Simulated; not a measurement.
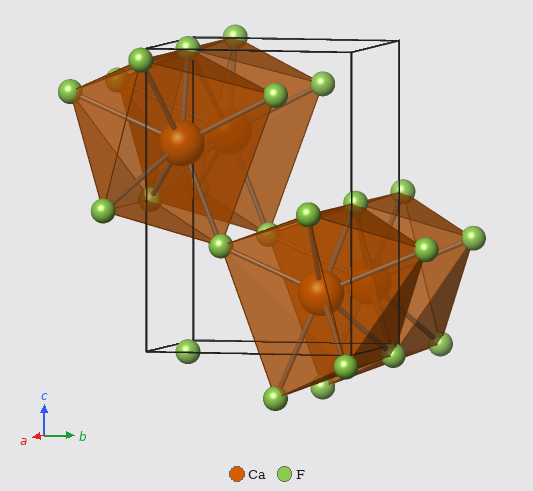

Polyhedral representation of a periodic structure, projected from a general direction. One simulation cell is framed, with atoms on its boundary repeated. Some atoms of the next cells are drawn as well.

Input deck:
```yaml
crystal:
  lattice:
    - [3.3909897851, 0.0, 0.0]
    - [0.0, 4.0454036192, 0.0]
    - [0.0, 0.0, 5.7751487362]
  atoms:
    - { symbol: Ca, position: [-0.0131884619, 0.1674050712, 0.6902324021] }
    - { symbol: Ca, position: [0.0026376924, 0.8511944611, 0.204596668] }
    - { symbol: F, position: [0.5026376924, 0.0867536111, 0.9821822579] }
    - { symbol: F, position: [0.0026376924, 0.6283399434, 0.853403207] }
    - { symbol: F, position: [0.0026376924, 0.3623602904, 0.353403207] }
    - { symbol: F, position: [0.5026376924, 0.9039466227, 0.4821822579] }
basis:
  ecutwfc: 420
kpoints:
  mp_grid: { grid: [6, 6, 4] }
hamiltonian:
  xc: lda
scf:
  occupations: { method: gaussian, width: 0.05 }
output:
  forces: true
  stress: true
  eigenvalues: true
  write_density: true
  write_potential: true
  elf: true
  volumetric_format: npy
```
Run as:
```sh
dft run input.yaml --threads 2 --pin off --max-ram 5120MiB --backend cpu --events-out ev --progress --plain --runs-dir out
```

Level of theory and settings: unnamed code, DFT LDA, scalar-relativistic, plane waves, PAW, a 420 eV plane-wave basis, k-grid 6×6×4, Gaussian smearing of 0.05 eV, no spin polarisation.

**How large a gap does the method give, if there is one?**

An insulator at this level, with a gap of 6.10 eV on the k-mesh (the true edges may lie between mesh points, so the gap can be somewhat smaller).

**What pressure does the calculation give for this cell?**

The computed pressure is 0.6 GPa (compressed: it would expand). The stress isn't hydrostatic: its largest component is 1.1 GPa in size.

The structure comes from a structure listed in the Materials Project. The cell was then strained or its atoms displaced on purpose. The program was used for an electronic-structure calculation on it.

At this level of theory the run's own cell isn't at rest (forces up to 1.5 eV/Å), so its distances can differ from those at equilibrium, the more so the softer the solid.

Cost: the LDA single point behind this (6 atoms in its input) took 9.6 s of wall time on 2 threads of Intel Xeon Platinum 8175M (Skylake/Cascade Lake), with a peak memory of 0.45 GiB. The host was shared, and the program was a development build.
